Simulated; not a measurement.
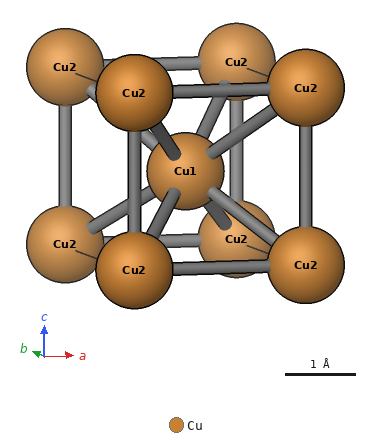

Fig. 1: The structure (ball-and-stick view of the cell of the calculation, set on other vectors, seen slightly off an axis; atoms are numbered from 1 in the order of the input). An atom can appear more than once, as a periodic image. Near neighbours in the periodic cell (some may lie outside the picture): Cu has 12 Cu at 2.52 to 2.59 Å.

# What a change does: single-point calculation on Cu

System: Cu (Pmmn, 2 atoms in the cell).
Method of run 1: DFT LDA, scalar-relativistic, plane waves, PAW, no spin polarisation.

The structure derives from an entry of the Crystallography Open Database. Text and figures count atoms from 1; the logs count them from 0 in places.

**The input, run 1**
```yaml
crystal:
  lattice:
    - [0.0, -1.8075, -1.8075]
    - [0.0, 1.8075, -1.8075]
    - [3.615, 0.0, 0.0]
  atoms:
    - { symbol: Cu, position: [0.4853297348, 0.5, 0.5] }
    - { symbol: Cu, position: [0.0146702652, 0.0, 0.0] }
basis:
  ecutwfc: 420
kpoints:
  mp_grid: { grid: [18, 18, 14] }
hamiltonian:
  xc: lda
scf:
  occupations: { method: gaussian, width: 0.15 }
output:
  forces: true
  stress: true
  eigenvalues: true
```

Command:
```bash
dft run input.yaml --threads 2 --pin off --max-ram 5120MiB --backend cpu --events-out ev --progress --plain --runs-dir out
```

Hardware: 2 threads of Intel Xeon @ 2.50GHz (Skylake/Cascade Lake), 32 GiB of memory available, shared host.

**Output, shortened to warnings, some set-up lines, iterations and results (run 1)**
```
Basis set: ecut = 420 eV, 481 PW (Γ)
Symmetry: 8 space group operations
k-points: 800 of 4536
Initial density: superposition of atomic densities (neutral atoms: chi_scale 0, normalization atom), corrected by the library's trained network
[...]
SCF iter   1: F=—  HF=-13111.374343 eV  |F-HF|=—  |Δ(HF+E_count)|=         —  Δρ=2.35e-2  dr2=5.87e-2  ethr=1.77e-3  ⟨swp⟩=4.8  Hψ=66593  notcnv=0
SCF iter   2: F=—  HF=-13111.359987 eV  |F-HF|=—  |Δ(HF+E_count)|=   1.44e-2  Δρ=4.56e-3  dr2=1.85e-3  ethr=1.54e-4  ⟨swp⟩=2.1  Hψ=34027  notcnv=0  defer=94
SCF iter   3: F=—  HF=-13111.359642 eV  |F-HF|=—  |Δ(HF+E_count)|=   3.45e-4  Δρ=1.65e-3  dr2=2.13e-4  ethr=4.87e-6  ⟨swp⟩=1.0  Hψ=18336  notcnv=0  defer=94
SCF iter   4: F=—  HF=-13111.359577 eV  |F-HF|=—  |Δ(HF+E_count)|=   6.55e-5  Δρ=8.55e-5  dr2=1.31e-6  ethr=5.60e-7  ⟨swp⟩=1.0  Hψ=18515  notcnv=0  defer=94
SCF iter   5: F=—  HF=-13111.359577 eV  |F-HF|=—  |Δ(HF+E_count)|=   2.94e-7  Δρ=1.31e-5  dr2=1.44e-8  ethr=3.44e-9  ⟨swp⟩=2.0  Hψ=27590  notcnv=0  defer=94
SCF iter   6: F=-13111.359577 eV  HF=-13111.359577 eV  |F-HF|=2.67e-10  |Δ(HF+E_count)|=   1.09e-8  Δρ=1.06e-6  dr2=1.72e-10  ethr=3.78e-11  ⟨swp⟩=2.7  Hψ=70424  notcnv=0
SCF 1 converged in 6 iterations: F = -13111.359577 eV  dr2 = 1.72e-10
SCF converged after 6 iterations
Free energy (F): -13111.359577 eV
Harris-Foulkes:  -13111.359577 eV  (|F-HF|=2.67e-10)
Internal energy: -13111.352699 eV  (E = F + TS)
E sigma→0 (E₀):  -13111.356138 eV
Entropy (-TS):   -0.006877 eV (-3.439 meV/atom)
Fermi energy:    16.343691 eV
--- Per-component energies (eV) ---
  E_band       = -728.022932
  E_kinetic    = 600.927730
  E_local      = -8108.027254  (includes V_loc(G=0)·N_el)
  E_nonlocal   = 788.083087
  E_hartree    = 3562.989193
  E_xc         = -178.220005
  E_vxc        = -231.138670  (∫ρ·V_xc dr)
  E_paw        = -3186.345859  (= ΣΔE_a)
  E_vpaw       = -903.847493  (= ΣTr[D̂ρ^β])
  E_aug_tail   = 0.000461  (compensation charges beyond the density's cutoff)
  E_ewald      = -6591.659372
  E_core_change = 0.899320  (= ΣΔE_core)
  E_smearing   = -0.006877  (= −TS)
  E_closure    = 0.000000  (closes the sum)
  Σ components = -13111.359577   (vs F -13111.359577, Δ=0.00e0)
--- Forces (eV/Å), atoms counted from 1 ---
  atom   1  Cu     0.00000000    -0.15394925    -0.15394925
  atom   2  Cu     0.00000000     0.15394925     0.15394925
  max |Σ_I F_I| component: 2.78e-17 eV/Å
--- Stress (GPa, compression-positive) ---
      -12.359666       0.000000       0.000000
        0.000000     -12.312267      -0.121935
        0.000000      -0.121935     -12.312267
  P = ⅓ Tr σ = -12.3281 GPa (-123.281 kbar)
```

Run 2 used a changed input.

**The two runs side by side**

| quantity | run 1 | run 2 |
| --- | --- | --- |
| outcome | converged | converged |
| free energy per atom (eV) | −6555.6798 | −6556.2405 |
| energy per atom, smearing taken to zero (eV) | −6555.6781 | −6556.2387 |
| gap on the mesh (eV) | 0.00 | 0.00 |
| pressure (GPa) | −12.33 | −19.36 |
| largest force (eV/Å) | 0.218 | 0.217 |
| SCF iterations | 6 | 6 |
| irreducible k-points | 800 | 800 |
| plane waves at Γ | 481 | 481 |
| wall time (shared host) | 11 s | 11 s |

Which change of the input explains these differences?

The change (lines with − go, lines with + come):
```diff
+  dispersion: d4
```

The total energies belong to different models, so their difference says nothing on which is more stable or more accurate. The pressure goes from −12.33 to −19.36 GPa. The dispersion correction adds attraction between all atoms, which pulls the cell inwards and lowers the pressure. The number of SCF iterations is the same.

**Output, shortened to warnings, some set-up lines, iterations and results (run 2)**
```
Warning: the engine holds no damping parameters fitted to this dispersion correction and functional, so the run takes those fitted to pbe (hamiltonian.dispersion, under Limitations)
Basis set: ecut = 420 eV, 481 PW (Γ)
Symmetry: 8 space group operations
k-points: 800 of 4536
Initial density: superposition of atomic densities (neutral atoms: chi_scale 0, normalization atom), corrected by the library's trained network
[...]
SCF iter   1: F=—  HF=-13112.495677 eV  |F-HF|=—  |Δ(HF+E_count)|=         —  Δρ=2.35e-2  dr2=5.87e-2  ethr=1.77e-3  ⟨swp⟩=4.8  Hψ=66593  notcnv=0
SCF iter   2: F=—  HF=-13112.481322 eV  |F-HF|=—  |Δ(HF+E_count)|=   1.44e-2  Δρ=4.56e-3  dr2=1.85e-3  ethr=1.54e-4  ⟨swp⟩=2.1  Hψ=34027  notcnv=0  defer=94
SCF iter   3: F=—  HF=-13112.480976 eV  |F-HF|=—  |Δ(HF+E_count)|=   3.45e-4  Δρ=1.65e-3  dr2=2.13e-4  ethr=4.87e-6  ⟨swp⟩=1.0  Hψ=18336  notcnv=0  defer=94
SCF iter   4: F=—  HF=-13112.480911 eV  |F-HF|=—  |Δ(HF+E_count)|=   6.55e-5  Δρ=8.55e-5  dr2=1.31e-6  ethr=5.60e-7  ⟨swp⟩=1.0  Hψ=18515  notcnv=0  defer=94
SCF iter   5: F=—  HF=-13112.480911 eV  |F-HF|=—  |Δ(HF+E_count)|=   2.94e-7  Δρ=1.31e-5  dr2=1.44e-8  ethr=3.44e-9  ⟨swp⟩=2.0  Hψ=27590  notcnv=0  defer=94
SCF iter   6: F=-13112.480911 eV  HF=-13112.480911 eV  |F-HF|=2.69e-10  |Δ(HF+E_count)|=   1.09e-8  Δρ=1.06e-6  dr2=1.72e-10  ethr=3.78e-11  ⟨swp⟩=2.7  Hψ=70424  notcnv=0
SCF 1 converged in 6 iterations: F = -13112.480911 eV  dr2 = 1.72e-10
SCF converged after 6 iterations
Free energy (F): -13112.480911 eV
Harris-Foulkes:  -13112.480911 eV  (|F-HF|=2.69e-10)
Internal energy: -13112.474034 eV  (E = F + TS)
E sigma→0 (E₀):  -13112.477472 eV
Entropy (-TS):   -0.006877 eV (-3.439 meV/atom)
Fermi energy:    16.343691 eV
--- Per-component energies (eV) ---
  E_band       = -728.022932
  E_kinetic    = 600.927730
  E_local      = -8108.027254  (includes V_loc(G=0)·N_el)
  E_nonlocal   = 788.083087
  E_hartree    = 3562.989193
  E_xc         = -178.220005
  E_vxc        = -231.138670  (∫ρ·V_xc dr)
  E_paw        = -3186.345859  (= ΣΔE_a)
  E_vpaw       = -903.847493  (= ΣTr[D̂ρ^β])
  E_aug_tail   = 0.000461  (compensation charges beyond the density's cutoff)
  E_ewald      = -6591.659372
  E_disp       = -1.121334  (pairwise vdW)
  E_core_change = 0.899320  (= ΣΔE_core)
  E_smearing   = -0.006877  (= −TS)
  E_closure    = 0.000000  (closes the sum)
  Σ components = -13112.480911   (vs F -13112.480911, Δ=0.00e0)
--- Forces (eV/Å), atoms counted from 1 ---
  atom   1  Cu     0.00000000    -0.15317373    -0.15317373
  atom   2  Cu     0.00000000     0.15317373     0.15317373
  max |Σ_I F_I| component: 2.78e-17 eV/Å
--- Stress (GPa, compression-positive) ---
      -19.388179       0.000000       0.000000
        0.000000     -19.338977      -0.119862
        0.000000      -0.119862     -19.338977
  P = ⅓ Tr σ = -19.3554 GPa (-193.554 kbar)
```

For run 1: The cell is under a tension of 12.3 GPa at this level, so it is not at its equilibrium volume. For run 2: Warnings: the dispersion correction has no parameters fitted for this combination and takes those fitted for PBE. The cell is under a tension of 19.4 GPa at this level, so it is not at its equilibrium volume.
